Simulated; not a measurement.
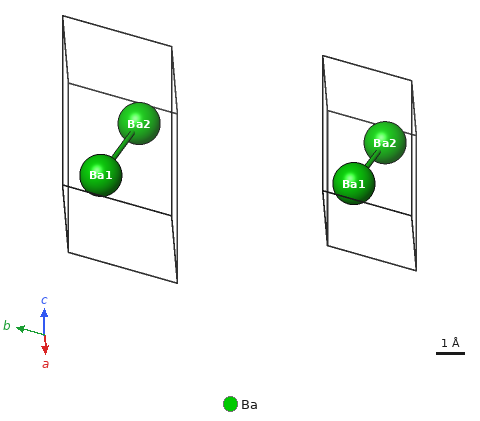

Two geometries of crystalline Ba (a generated structure, set up in P6_3/mmc) (coarse preliminary run), drawn at one scale. One is the start of a relaxation, the other its converged end. Style: ball-and-stick. Shown: the cell of the calculation, from a free direction.

These are results of an electronic-structure code, DFT PBE, scalar-relativistic, plane waves, PAW, not measurements. (plane-wave cutoff 420 eV; k-point mesh 6 × 6 × 4; occupations gaussian; smearing width 0.1 eV; no spin polarisation; cell and atoms relaxed; force threshold 0.05 eV/Å; at most 60 steps)

> Which geometry has the lower energy?

The left one is the relaxed one. Case: Co → Ba on all its sites, cell and atoms relaxed. The atoms keep their places relative to the cell (all moves are under 0.005 Å). The drawn cell changes as follows: a = b 3.611 → 4.429 Å (+22.7 %), c 5.843 → 7.320 Å (+25.3 %); the volume changes by +88.5 %. Among the contacts that change: Ba1–Ba2 3.589 → 4.465 Å, Ba1–Ba1 3.611 → 4.429 Å. The space group stays P6_3/mmc (No. 194). The energy falls by 740 meV per atom in 6 accepted moves (8 points after the start). All forces vanish by symmetry, so only the cell relaxes. The pressure goes from 11.79 to 0.17 GPa. The SCF was repeated twice at an unchanged geometry on a basis and grid sized afresh for the cell, which shifted the energy by 20.8 meV per atom at most.

Run time: a run of the PBE cell relaxation behind this (2 atoms in its input) took 15 s on one thread of AMD EPYC 7R43 (Zen 3), with a peak memory of 0.42 GiB. The command was `dft run input.yaml --threads 1 --pin off --max-ram 2560MiB --backend cpu --events-out ev --progress --plain --runs-dir out`. The host was shared, and the program was a development build.
